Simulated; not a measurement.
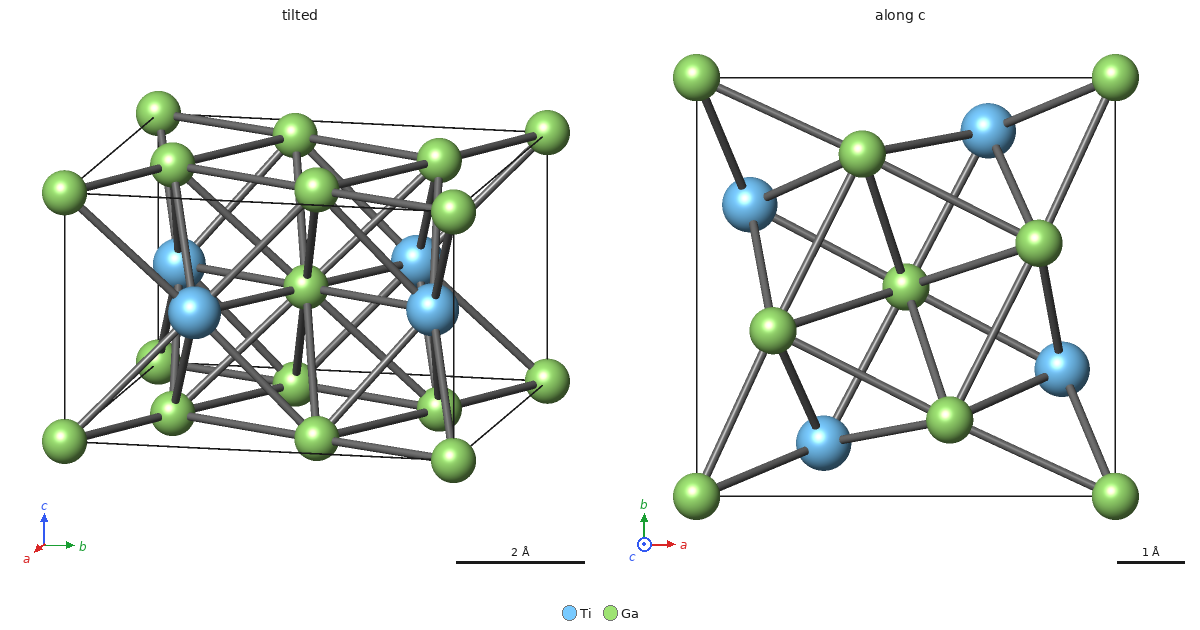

The image is a ball-and-stick drawing of a crystal, viewed slightly off an axis and along the c axis. Lines trace the edges of the conventional unit cell. Cell: a = 6.30 Å, b = 6.30 Å, c = 4.00 Å, α = 90.00°, β = 90.00°, γ = 90.00°.

Origin of the cell: a structure as deposited in the Crystallography Open Database. Earlier steps of the study may have refined or changed the cell and positions. It went into a calculation with the program.

### Caption:

The material is Ti₂Ga₃. Symmetry: P4/m (No. 83), primitive tetragonal lattice. With Z = 2, the cell contains 4 Ti, 6 Ga. Taking every contact within bonding distance, one finds Ti 12 and Ga 12.

Run with DFT PBE, scalar-relativistic, plane waves, PAW and these settings: a kinetic-energy cutoff of 420 eV, a 6×6×10 mesh of k-points, Gaussian smearing of 0.1 eV, no spin polarisation.

### What is the band gap, if any?

A metal: bands cross the Fermi level.

### State the Bader charges by element.

Ti +0.96 e; Ga -0.72 to -0.41 e.

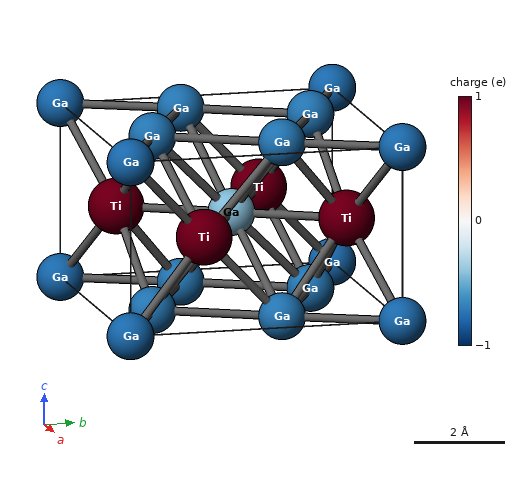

The atoms coloured by those charges. The run's cell of 10 atoms is drawn.

### Can this geometry be taken as optimised?

Yes. All forces vanish to within 0.01 eV/Å. The pressure is 0.0 GPa, close to zero.

Timing: the PBE single point behind this (10 atoms in its input) took 2.7 min on one thread of Intel Xeon 6975P-C (Granite Rapids), with a peak memory of 1.3 GiB. Launch command: `dft run input.yaml --threads 1 --pin off --max-ram 2560MiB --backend cpu --events-out ev --progress --plain --runs-dir out`. The host was shared, so the time is rough. The program was a development build.
